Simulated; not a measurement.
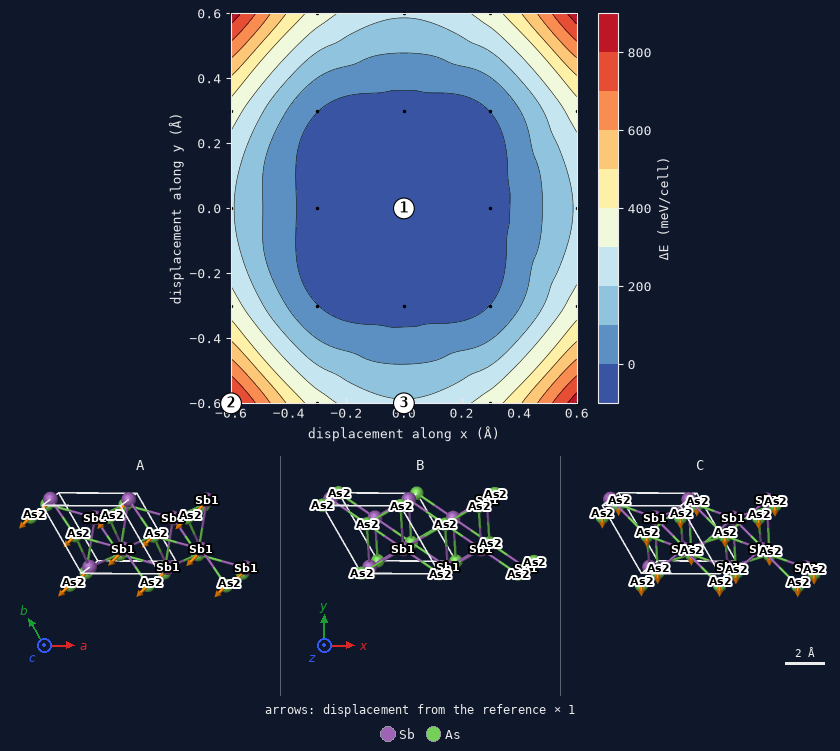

A scan of crystalline SbAs (R-3m): As2 (one in each cell of 2 atoms) is moved over the plane of the Cartesian directions x and y, all else fixed. The map is interpolated between the computed points (dots). The frames are shuffled; each belongs to one numbered point. Style: ball-and-stick. Shown: the conventional cell (3 times the calculation's cell), repeated 2 × 1 × 1 with one cell outlined, nearly along the normal of the scanned plane. Orange arrows: displacements from the reference. Lengths and directions refer to the drawn axes.

Method: DFT PBEsol, scalar-relativistic, plane waves, PAW. (plane-wave cutoff 420 eV; k-point mesh 12 × 12 × 12; occupations gaussian; smearing width 0.15 eV; no spin polarisation). Energies (free energies at the smearing named) are counted from the cell as listed in its source, which wasn't relaxed.

Q: Which frame belongs to which numbered point?

A: Point 1 is frame B, at (0.00, 0.00) and 0 meV/cell; 2 is frame A, at (−0.60, −0.60) and 857 meV/cell; 3 is frame C, at (0.00, −0.60) and 211 meV/cell. In pairs of (displacement along x (Å); displacement along y (Å)): the lowest computed points lie at (−0.30, 0.00), (0.30, 0.00) (−42 meV/cell), the highest at (−0.60, −0.60), (0.60, 0.60), (−0.60, 0.60), (0.60, −0.60) (857 meV/cell).

Cost: 9 of the runs behind this (PBEsol single point; inputs of 2 atoms) needed 13 s to 1.9 min of wall time each (median 61 s), on one thread of Arm Neoverse V1. Launch command: `dft run input.yaml --threads 1 --pin off --max-ram 2560MiB --backend cpu --events-out ev --progress --plain --runs-dir out`. The hosts were shared, and the program was a development build.
